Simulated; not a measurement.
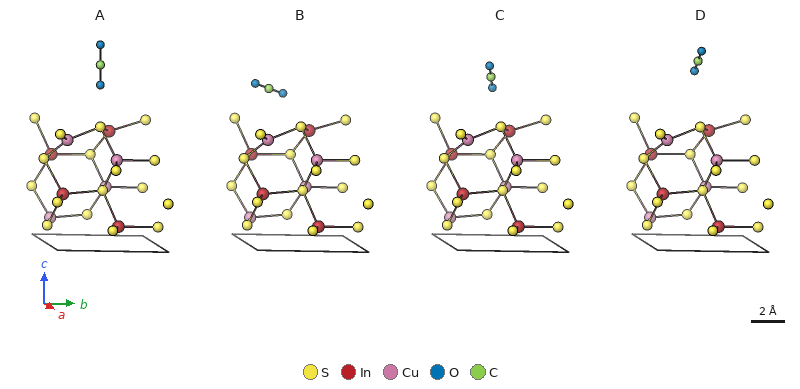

4 geometries from one constrained relaxation of a slab of composition In4Cu4CS8O2 (cut from the I-42d phase), in shuffled order. Style: ball-and-stick. Shown: the cell of the calculation, outlined in the plane, without the vacuum (origin shifted), slightly off an axis.

Case: 1 CO2 a cell, upright, over a top S site. The slab is the (1 1 0) face of InCuS2 with CO2 on it. 8 atoms are held fixed.

Level of theory: DFT PBE+D3(BJ), scalar-relativistic, plane waves, PAW. Settings: plane-wave cutoff 420 eV; k-point mesh 3 × 3 × 1; occupations gaussian; smearing width 0.1 eV; no spin polarisation; dipole correction; atoms relaxed in a fixed cell; force threshold 0.04 eV/Å; at most 100 steps.

Question: Put them in the order of the run, from the start to the converged end.

Answer: A, D, C, B. They are steps 0, 19, 32, 49, at +0.960 eV per cell of the calculation, +0.210 eV per cell of the calculation, +85.9 meV per cell of the calculation relative to the last. After 47 accepted moves (49 points after the start) the energy has fallen by 0.960 eV per cell of the calculation. The largest force component left free by the constraints goes from 6 to 0.021 eV/Å. The line search rejected the trial step at point 13 of the run, counted from 0. 1 step only repeated the SCF at the same geometry. The forces were under the threshold at step 10 (counted from 0), but the run went on from there. The atom that moves furthest is an O atom (4.15 Å at 51° to the normal (−c side)). Largest moves by element: O 4.15 Å, C 3.54 Å, Cu 0.06 Å, In 0.05 Å, S 0.04 Å. The lattice vectors keep their values. Among the contacts that change: C–O 1.237 → 1.165 Å, Cu–S 2.241 → 2.250 Å, In–S 2.509 → 2.503 Å, In–S 2.387 → 2.391 Å.

Limits of the set-up: the periodic images lie only 6.8 Å apart, so the values are limited by the cell's size.

The PBE+D3(BJ) relaxation behind this (19 atoms in its input) took 24 min on 4 threads of Arm Neoverse V1, with a peak memory of 2.9 GiB. The command was `dft run input.yaml --threads 4 --pin off --max-ram 10240MiB --backend cpu --events-out ev --progress --plain --runs-dir out`. The host was shared with other jobs. The program was a development build.
